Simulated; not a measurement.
# Si24C23Se: single-point calculation (part 1 of 2)

System: Si24C23Se (defect cell, 48 atoms in the cell).
Method: DFT PBE, scalar-relativistic, plane waves, PAW, spin-polarised.

The structure derives from an entry of the Crystallography Open Database.

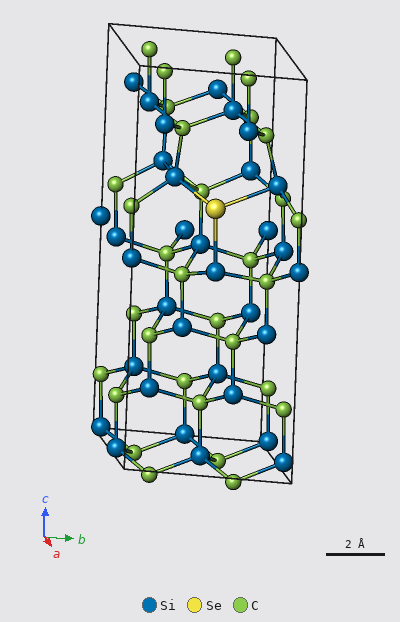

**Figure 1.** The structure as given in the input (ball-and-stick view of the cell of the calculation, seen slightly off an axis). Near neighbours in the crystal (not all of them lie inside the picture): Si has 4 C at 1.85 to 1.90 Å; Si has 3 C at 1.85 Å and 1 Se at 2.25 Å; Si has 3 C at 1.86 Å, 1 Se at 2.30 Å and 2 Si at 2.37 Å; Se has 4 Si at 2.25 to 2.30 Å; C has 4 Si at 1.85 to 1.90 Å.

The input:
```yaml
crystal:
  lattice:
    - [-6.1556, 0.0, 0.0]
    - [-3.0778, -5.335, 0.0]
    - [-3.0778, 0.0, 15.1219]
  atoms:
    - { symbol: Si, position: [0.9866054101, 0.1654516638, 0.8599309218] }
    - { symbol: Si, position: [0.4848551155, 0.166404377, 0.8624742475] }
    - { symbol: Si, position: [0.9866532202, 0.6667187295, 0.8598901815] }
    - { symbol: Si, position: [0.4853301584, 0.6667147723, 0.8598903923] }
    - { symbol: Si, position: [0.9047645339, 0.8353415288, 0.3537213977] }
    - { symbol: Si, position: [0.4050187844, 0.8329462383, 0.3556073997] }
    - { symbol: Si, position: [0.9047086314, 0.3317389499, 0.3538795234] }
    - { symbol: Si, position: [0.4082669013, 0.3317412296, 0.3538816152] }
    - { symbol: Si, position: [0.9961469651, 0.4997863122, 0.506528737] }
    - { symbol: Si, position: [0.4871890172, 0.5018021155, 0.522432342] }
    - { symbol: Si, position: [0.990312892, -0.0013088864, 0.5223957059] }
    - { symbol: Si, position: [0.4872053927, -0.0013096777, 0.5223952389] }
    - { symbol: Si, position: [0.7373319697, 0.4997240873, 0.0241995463] }
    - { symbol: Si, position: [0.2365584791, 0.4997527055, 0.0257153117] }
    - { symbol: Si, position: [0.7368948557, 0.999243784, 0.0255649416] }
    - { symbol: Si, position: [0.2368847751, 0.999242272, 0.0255670515] }
    - { symbol: Si, position: [0.6928533312, 0.9097722786, 0.7031122101] }
    - { symbol: Si, position: [0.2378653601, 0.8330142405, 0.6898500544] }
    - { symbol: Si, position: [0.6930059508, 0.2947227864, 0.7030791517] }
    - { symbol: Si, position: [0.3077632282, 0.2947588675, 0.7030727744] }
    - { symbol: Si, position: [0.8216619077, 0.166250151, 0.1890189859] }
    - { symbol: Si, position: [0.321284047, 0.166003292, 0.1900207882] }
    - { symbol: Si, position: [0.8210058228, 0.666156403, 0.1900627975] }
    - { symbol: Si, position: [0.3213629866, 0.6661576325, 0.1900630007] }
    - { symbol: Se, position: [0.9218345016, 0.4999420357, 0.6550047552] }
    - { symbol: C, position: [0.4218691839, 0.5089977253, 0.6458864485] }
    - { symbol: C, position: [0.9357726137, 0.9951193443, 0.6458477935] }
    - { symbol: C, position: [0.4218471435, 0.9951409561, 0.6458499994] }
    - { symbol: C, position: [0.6748600148, 0.4997375753, 0.1491301592] }
    - { symbol: C, position: [0.1742399499, 0.4998044267, 0.1503048126] }
    - { symbol: C, position: [0.6748099416, -0.0009702853, 0.1500374642] }
    - { symbol: C, position: [0.1747163237, -0.0009703492, 0.1500383394] }
    - { symbol: C, position: [0.9247408112, 0.1648052606, 0.9843057028] }
    - { symbol: C, position: [0.4228665148, 0.1663398314, 0.9865106302] }
    - { symbol: C, position: [0.9248638162, 0.6668954267, 0.9842080183] }
    - { symbol: C, position: [0.4226184082, 0.6668940002, 0.9842083991] }
    - { symbol: C, position: [0.8414483392, 0.8374692176, 0.4782380706] }
    - { symbol: C, position: [0.3429808195, 0.8329917925, 0.4796472269] }
    - { symbol: C, position: [0.8414115315, 0.3307875127, 0.4783520544] }
    - { symbol: C, position: [0.3480533172, 0.3307896382, 0.4783558467] }
    - { symbol: C, position: [0.6713578943, 0.8328042586, 0.8230667318] }
    - { symbol: C, position: [0.1748670219, 0.8330527487, 0.8158059612] }
    - { symbol: C, position: [0.6714476203, 0.3331999404, 0.8230383612] }
    - { symbol: C, position: [0.1709020523, 0.3332055548, 0.8230361519] }
    - { symbol: C, position: [0.7596296596, 0.1664791685, 0.312854564] }
    - { symbol: C, position: [0.2590025464, 0.1660421584, 0.3145506909] }
    - { symbol: C, position: [0.758635946, 0.6661557831, 0.3145356346] }
    - { symbol: C, position: [0.2592632138, 0.6661562464, 0.3145354785] }
magnetization:
  spin_polarized: true
basis:
  ecutwfc: 420
  fft_grid_basis: typed
kpoints:
  mp_grid: { grid: [2, 2, 2] }
hamiltonian:
  xc: pbe
  pseudopotentials: { kind: paw }
scf:
  occupations: { method: gaussian, width: 0.05 }
  n_extra_bands: 18
output:
  forces: true
  stress: false
  eigenvalues: true
  bader: false
  write_density: false
  volumetric_format: npy
  populations: true
  band_densities: [{ e_range: [-0.81, -0.2] }, { e_range: [0.19, 0.8] }]
  dos:
    e_range: [-30, 8]
    de: 0.02
    method: { smearing: { sigma: 0.03, scheme: gaussian } }
    projected: { site_lists: { C: [C], Se: [Se], Si: [Si] } }
checkpoint:
  read: start.run
  write: ck
  compress: false
  write_wavefunctions: false
  write_every: 100000
```

Hardware: 4 threads of Intel Xeon (Granite Rapids), 32 GiB of memory available, shared host.

Launch command:
```bash
dft run input.yaml --threads 4 --pin off --max-ram 10240MiB --backend cpu --events-out ev --progress --plain --runs-dir out
```

What the program printed:
```
Warning: checkpoint.read: spin seed differs: saved a716e41b9e94…, current 083a080d8c0e…; the loaded state replaces the seed-built initial guess (but the starting_ns of a DFT+U solve that opens without the state's occupation matrices), so the run may converge into the producing seed's basin, or, where the symmetry group that follows from this deck's starting moments and starting_ns does not hold the saved magnetisation, lose that magnetisation at its first build. Where atoms have moved since the state was saved, this difference can also decide whether moments are moved with them. A self-consistent run of this deck without the state starts from its starting moments and, under a DFT+U term, its starting_ns
scf.n_extra_bands = 18 over 102 filled bands (N_el = 204.0): the run solves 120 bands
Engine: dft, x86_64-unknown-linux-gnu
Pseudopotentials: kind: paw
Pseudopotential: Si, paw, valence charge 4, recommended cutoff 420 eV (normal), Si.paw
Pseudopotential: Se, paw, valence charge 16, recommended cutoff 420 eV (normal), Se.paw
Pseudopotential: C, paw, valence charge 4, recommended cutoff 420 eV (normal), C.paw
Functional definition: PBE
  parameter kappa = 0.804
  parameter beta = 0.06672455060314922
  exchange = pbe_x(kappa = kappa, mu = beta*pi^2/3)
  correlation = pbe_c(beta = beta)
Crystal: 48 atoms, lattice volume = 496.605 Å³
Basis set: ecut = 420 eV, 9737 PW (Γ), exchange–correlation on 90×90×216 points (8 copies of the dense FFT grid, shifted against one another)
Bands: 120, of which v1, the nominal top of the filled ones, is band 102 counted from 1 (101 counted from 0)
Symmetry: 1 space group operations
Space group: P1 (ITA 1), of the structure as read, at distance tolerance 7.9e-5 Å
k-points: 8
Non-local potential: Si, projectors of the file, l = 0: 2, l = 1: 2, l = 2: 2
Non-local potential: Se, projectors of the file, l = 0: 2, l = 1: 2, l = 2: 3, l = 3: 1
Non-local potential: C, projectors of the file, l = 0: 2, l = 1: 2, l = 2: 1
PAW form: soft (Blöchl's): semilocal exchange-correlation on the pseudo side does not see the compensation charge
PAW one-centre angular grid: Si, 110 points (default); XC on 64 Gauss nodes
PAW one-centre angular grid: Se, 590 points (default); XC on 64 Gauss nodes
PAW one-centre angular grid: C, 110 points (default); XC on 64 Gauss nodes
Initial density: read from a saved state, or passed on in memory by an earlier SCF of this step, an earlier step, the calling program or the single point that the run made first
Stability of the state it starts from, as read at its close in the collinear treatment: not read negative (Ritz values of 1 − χ₀K, real part plus size of imaginary part, from 0.87 to 0.93, by its mixing steps under no symmetry); its run was given moments
Initial wavefunctions: pseudopotential atomic-orbital guess
Functional: x = pbe(κ = 0.804, μ = 0.2195149727645171), c = pbe(β = 0.06672455060314922)
iter 1 solved again at ethr=7.20e-8 eV; its pass at ethr=3.10e-3 eV (dr2=1.47e-4 eV) is discarded
SCF iter   1: F=—  HF=-26504.143454 eV  |F-HF|=—  |Δ(HF+E_count)|=         —  Δρ=1.82e-7 (↑1.82e-7 ↓1.78e-7)  dr2=9.60e-10  dr2_m=1.92e-11  M=-0.000 μB ∫|m|=0.000 μB  β_m=0.30  ethr=7.20e-8  ⟨swp⟩=4.0  Hψ=15442  notcnv=0
eigensolver tolerance schedule: the retry pair's looser diagonalisation over-reported the residual by 153024.72 of it (diagonalisation noise at an unbounded share of the residual, at the tolerance the schedule requests for it); recorded, not acted on — ethr = c·dr2/N_el stays at c = 1.0e-1
preconditioner: auto → Resta (q_TF=auto, 2.352 Å⁻¹)  ε∞=6.3  [insulator: Δε(μ)=0.406 eV  Ē_g=10.124 eV  σ=0.050 eV  W_gap=1.00  n_scr=102 (ndim 8)  ℏωp=23.2 eV  f_vac=0.000  D(μ)=0.00/eV (n_scr^D=0)  ε∞_Penn≈6.3]
spin=Collinear: Resta preconditioning applied to the charge; magnetization (m = ρ↑ − ρ↓) channel mixes plain (no charge-response kernel on spin).
SCF iter   2: F=—  HF=-26504.143722 eV  |F-HF|=—  |Δ(HF+E_count)|=   2.68e-4  Δρ=9.92e-8 (↑9.92e-8 ↓9.91e-8)  dr2=2.26e-10  dr2_m=1.17e-11  M=-0.000 μB ∫|m|=0.000 μB  β_m=0.35  ethr=1.00e-12  ⟨swp⟩=10.1  Hψ=8651  notcnv=0
SCF iter   3: F=-26504.143722 eV  HF=-26504.143722 eV  |F-HF|=2.91e-11  |Δ(HF+E_count)|=  3.64e-11  Δρ=7.01e-8 (↑7.00e-8 ↓7.01e-8)  dr2=9.98e-11  dr2_m=6.35e-12  M=-0.000 μB ∫|m|=0.000 μB  ethr=1.00e-12  ⟨swp⟩=1.0  Hψ=3904  notcnv=0
SCF 1 converged in 3 iterations: F = -26504.143722 eV  dr2 = 9.98e-11
  greatest PAW one-centre occupation: 1.000 electrons in one spin orbital (limit 2), on the Se atom at site 24 (counted from 0), in its partial waves of l = 2
SCF converged after 3 iterations
Magnetization: -0.0000 μB (102.0000 up, 102.0000 down)
Absolute magnetization: 0.0000 μB (∫|ρ↑−ρ↓|, with the PAW one-centre terms)
Spin contamination: 0.0000 ħ² per cell (⟨S²⟩ above its minimum at these occupations)
Per-site moments (μB) at R_I (Å): [(2.1368275248659513e-8, 0.7689832070684888), (3.8114201068595766e-8, 0.7737121454837058), (2.1495473977681202e-8, 0.7690664154068743), (2.1035813814360207e-8, 0.7690633032346126), (1.0890948596642914e-8, 0.7720307745077619), (-5.05368125156375e-10, 0.7737336250486143), (1.1047416939353207e-8, 0.7713669168977881), (1.0156367366632581e-8, 0.77136709641405), (-1.9144474633460232e-7, 0.7635081830863015), (5.173819668348653e-8, 0.7702428141824231), (5.2214568990712535e-8, 0.7702295925293523), (5.144569045599855e-8, 0.7702460169165608), (-4.100876222291408e-9, 0.7772802561659878), (-1.4332280185831621e-9, 0.773418156995916), (-1.8972271000220307e-9, 0.7730199817002974), (-1.810425374735672e-9, 0.7730149440510458), (-1.8512857657235087e-7, 0.767182548038992), (6.133345267280332e-8, 0.7638378939607048), (-1.8560591667666629e-7, 0.7671558072689589), (-1.8543512798121104e-7, 0.7671719726270058), (1.0127179028248356e-9, 0.7724597211616445), (-1.9100633594362334e-9, 0.774815870508331), (-2.6912699940284404e-9, 0.7739281837361055), (-1.6653161797284169e-9, 0.773924127654284), (1.5020427516404437e-7, 0.9261613570358748), (1.1172783368465149e-7, 0.7639753693428163), (1.1061486985877411e-7, 0.7638378939607048), (1.1087829089236892e-7, 0.7638629360840768), (-3.729677422753684e-9, 0.7749334825289504), (-4.477657095255732e-10, 0.7739959962976042), (-9.697277081498228e-10, 0.7728935923607241), (-1.7999684389080937e-9, 0.772893813281385), (1.2353166186325235e-9, 0.7758242919919127), (9.905751971038774e-9, 0.7730149440510458), (8.673681799096387e-10, 0.7754687512178567), (3.4478016630785995e-9, 0.7754698346291341), (5.8538450097717806e-8, 0.7638003616732141), (-1.9114407668217085e-8, 0.7737336250486143), (5.7688401293529645e-8, 0.7635193393906929), (5.8364426436906274e-8, 0.7635081830863015), (6.443259343672265e-8, 0.767182548038992), (-1.3425934175064273e-8, 0.7813111776111721), (6.398923712821938e-8, 0.7671558072689589), (6.438817144245881e-8, 0.7671719726270058), (2.4601636633242297e-9, 0.7713669168977881), (-5.872157624068827e-9, 0.7758093148930054), (-7.065017687864826e-9, 0.7757976822396642), (-7.80578915288347e-9, 0.7757983926772093)]
Free energy (F): -26504.143722 eV
Harris-Foulkes:  -26504.143722 eV  (|F-HF|=2.91e-11)
Internal energy: -26504.143722 eV  (E = F + TS)
E sigma→0 (E₀):  -26504.143722 eV
Fermi energy:    11.460939 eV
--- Per-component energies (eV) ---
  E_band       = 396.731860
  E_kinetic    = 3327.375614
  E_local      = -5466.202652  (includes V_loc(G=0)·N_el)
  E_nonlocal   = 623.655509
  E_hartree    = 2293.385407
  E_xc         = -2600.254528
  E_vxc        = -2679.459547  (∫ρ·V_xc dr)
  E_paw        = -16503.362286  (= ΣΔE_a)
  E_vpaw       = 4.592375  (= ΣTr[D̂ρ^β])
  E_aug_tail   = -0.000272  (compensation charges beyond the density's cutoff)
  E_ewald      = -8178.740513
  E_smearing   = -0.000000  (= −TS)
  E_closure    = 0.000000  (closes the sum)
  Σ components = -26504.143722   (vs F -26504.143722, Δ=0.00e0)
```

Run time: the run behind this (48 atoms in its input, 3 SCF iterations) needed 12 s of wall time on 4 threads of Intel Xeon 6975P-C (Granite Rapids). The machine was shared, so the time is rough. The program was a development build.
